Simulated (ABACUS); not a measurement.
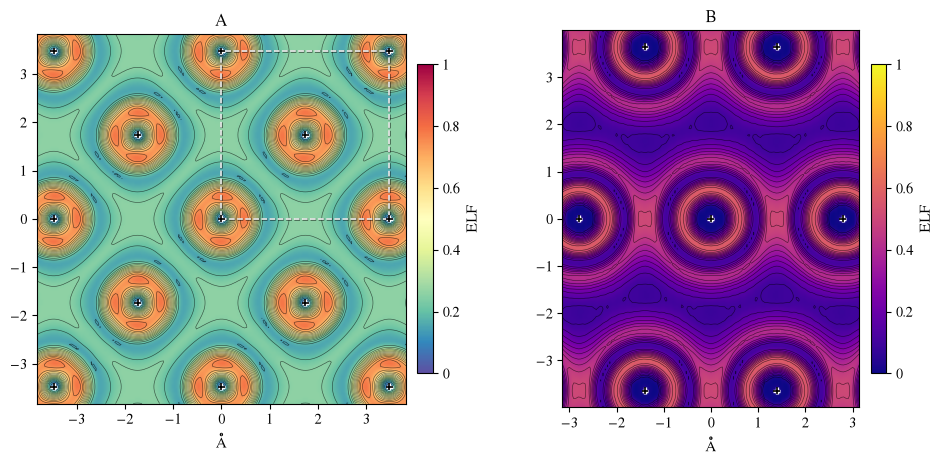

The electron localisation function of 2 systems, each on a plane through atoms (crosses mark nuclei in the plane).

These are results of Kohn-Sham DFT of a periodic cell, TM, SG15 ONCV 1.2 PBE in ABACUS 3.10.1, not measurements.

System 1: Ni, the (100) plane of the conventional cell. Space group Fm-3m; a cell that goes back to a database of computed crystals (as listed there, or changed since), not necessarily the ambient phase; spin-polarised.

System 2: Ge, the (110) plane of the conventional cell. Space group I4₁/amd; a cell that goes back to a database of computed crystals (as listed there, or changed since), not necessarily the ambient phase; computed pressure about −4 GPa in this cell.

```
Ge
1.0
     5.14898    0.00000    0.00000
     0.00000    5.14898    0.00000
     0.00000    0.00000    2.79483
Ge
4
Cartesian
  0.0000 0.0000 1.3974
  2.5745 2.5745 0.0000
  2.5745 0.0000 0.6987
  0.0000 2.5745 2.0961
```

### Which map belongs to which system?

Panel A is system 1, Ni: the plane holds Ni. Ni–Ni (2.46 Å): the ELF is about 0.25 at the midpoint; no localised pair shows between them. Panel B is system 2, Ge: the plane holds Ge. Ge–Ge (2.79 Å): the ELF is about 0.50 at the midpoint.

Timing: of two timed runs behind this (TM band structure), the shorter needed 27 s of wall time and the longer 64 s, on 4 MPI ranks of Intel Xeon 6975P-C (Granite Rapids) or Intel Xeon Platinum 8488C (Sapphire Rapids). Launch command: `OMP_NUM_THREADS=1 mpirun -np 4 abacus > log`. The hosts were shared with other jobs.
